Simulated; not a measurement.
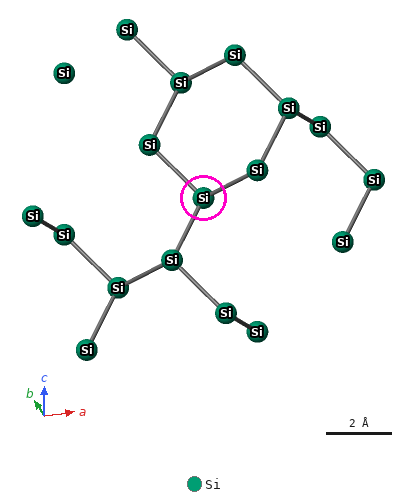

Perfect Si. Style: ball-and-stick. Shown: the atoms within 6.0 Å of one point, in a slice 3.4 Å thick across the line of sight, from a free direction.

Method: DFT PBE, scalar-relativistic, plane waves, PAW. (plane-wave cutoff 420 eV; k-point mesh 3 × 3 × 3; occupations gaussian; smearing width 0.01 eV; collinear spin) The cell is small and the k-mesh coarse, so the numbers are rough. The axes drawn are those of the host's conventional cell.

A silicon atom is replaced by aluminium at the ringed place, in charge state 0. The supercell has 40 sites, and the atoms are relaxed at the host's cell.

Q: How do the neighbours respond?

A: In the host the Si atom has 4 Si at 2.37 Å; the Al atom ends with 4 Si at 2.43 Å. Of the host's atoms, a silicon atom moves furthest from its site, by 0.07 Å. Relaxing the atoms from the host's sites lowers the energy by 0.11 eV. At a tolerance of 0.02 Å the relaxed supercell has space group I-4.

The relaxed defect, seen from the same direction:

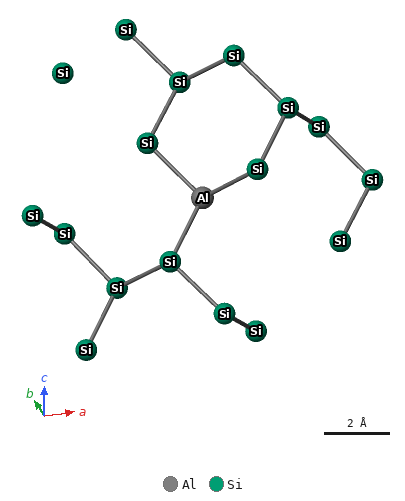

Wall-clock times with 40 atoms in the input, where recorded: PBE single point, 7.4 s; PBE relaxation, 2.9 min. They ran on 4 threads of Arm Neoverse V2. This isn't a like-for-like benchmark. The machines were shared, and the program was a development build.
